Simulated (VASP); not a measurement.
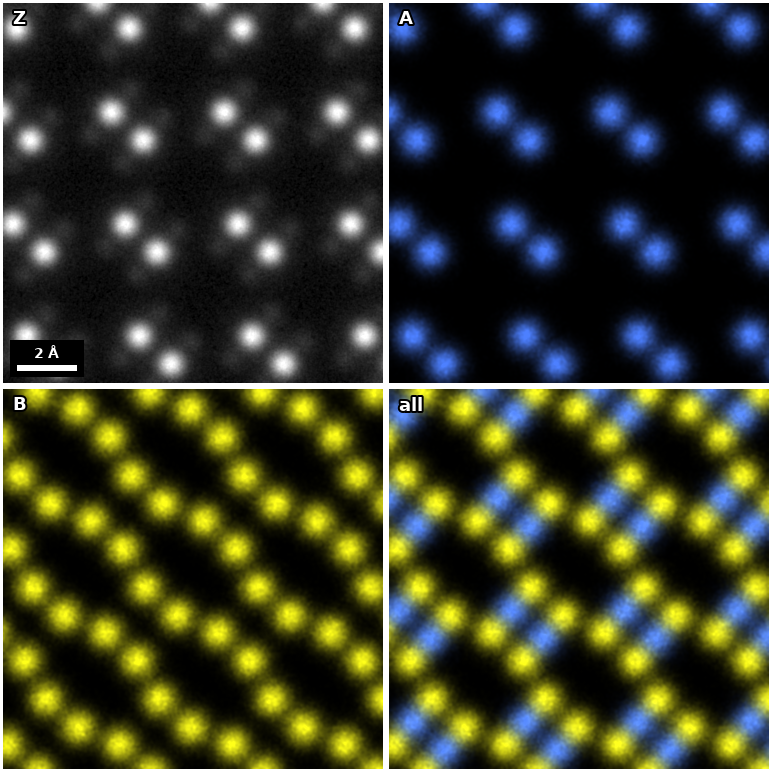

ZrO$_{2}$ (I4_1/amd, No. 141) along [111]. Panel Z: The image is simulated as a sum over atoms of Z^1.8, blurred by a 0.59 Å probe (no channelling). The probe carries 25 % of its weight in a tail 2.5 times as wide. The display is stretched by a gamma of 0.65; percentages refer to the linear signal. Shot noise was added. The other panels are simulated element maps (the number of atoms of one element along the beam, blurred by 0.9 Å, with counting noise; each on its own scale, no channelling); the last overlays them. Structure: a cell listed in the Materials Project, as set up for an electronic-structure calculation.

```
Zr O
1.0
     4.01520    0.00000    0.00000
     0.00000    4.01520    0.00000
     0.00000    0.00000   10.69177
Zr O
4 8
Cartesian
  0.0000 2.0076 2.6729
  0.0000 0.0000 0.0000
  2.0076 0.0000 8.0188
  2.0076 2.0076 5.3459
  0.0000 2.0076 0.5174
  0.0000 2.0076 4.8285
  0.0000 0.0000 2.1555
  2.0076 2.0076 3.1903
  2.0076 0.0000 5.8633
  2.0076 0.0000 10.1744
  2.0076 2.0076 7.5014
  0.0000 0.0000 8.5362
```

### Which element does each lettered map show?

A: Zr, B: O. The projected cell (3.79 × 3.79 Å, 97°) holds 6 columns: 4 of O and 2 of Zr. No column is shared by two of the mapped elements.

Timing: the PBE single point behind this (6 atoms in its input) needed 4.6 min of wall time on one MPI rank of Intel Xeon Platinum 8488C (Sapphire Rapids). The command was `mpirun -np 1 vasp_std > vasp.out`. The host was shared, so the time is rough.
